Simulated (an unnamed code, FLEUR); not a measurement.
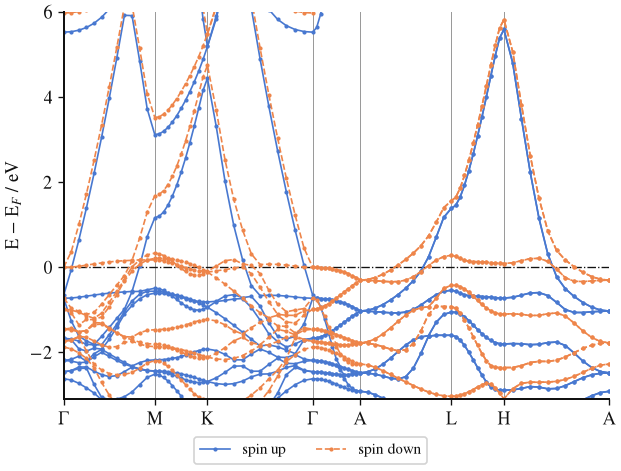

Band structure. Energies are counted from the Fermi level. The path runs straight from each named point to the next.

Question: Which system does the plot belong to?
A. rocksalt MgO, space group Fm-3m, 2 atoms in the primitive cell (cubic a = 4.194 Å); RPBE
B. bcc Sn, space group Im-3m (No. 229), 1 atom in the primitive cell (cubic a = 3.789 Å); PBEsol
C. hcp Ni, space group P6_3/mmc (No. 194), 2 atoms in the cell (a = 2.448 Å, c = 4.073 Å (hexagonal axes)); PBE

Answer: C. A metal: bands cross the Fermi level along this path. A hexagonal (primitive) lattice: the path Γ–M–K–Γ–A–L–H–A runs through the special points of its Brillouin zone.

Computed with the unnamed code: PBE, all-electron LAPW, collinear spin, ferromagnetic start, no spin-orbit coupling, 12×12×7 k mesh, Fermi-Dirac smearing of 0.05 eV.

The run ends ferromagnetic, with 1.30 μB a cell. The cell is at 7 GPa in this functional. This isn't the form of Ni at room conditions, which is fcc. Bands are joined in order of energy, so crossings between the computed points show as kinks or gaps.

Cost: 3 timed runs behind this took 2.7 to 30 s of wall time each, on 1 to 2 threads of various Arm Neoverse and Intel Xeon processors. The hosts were shared, and the unnamed code was a development build.
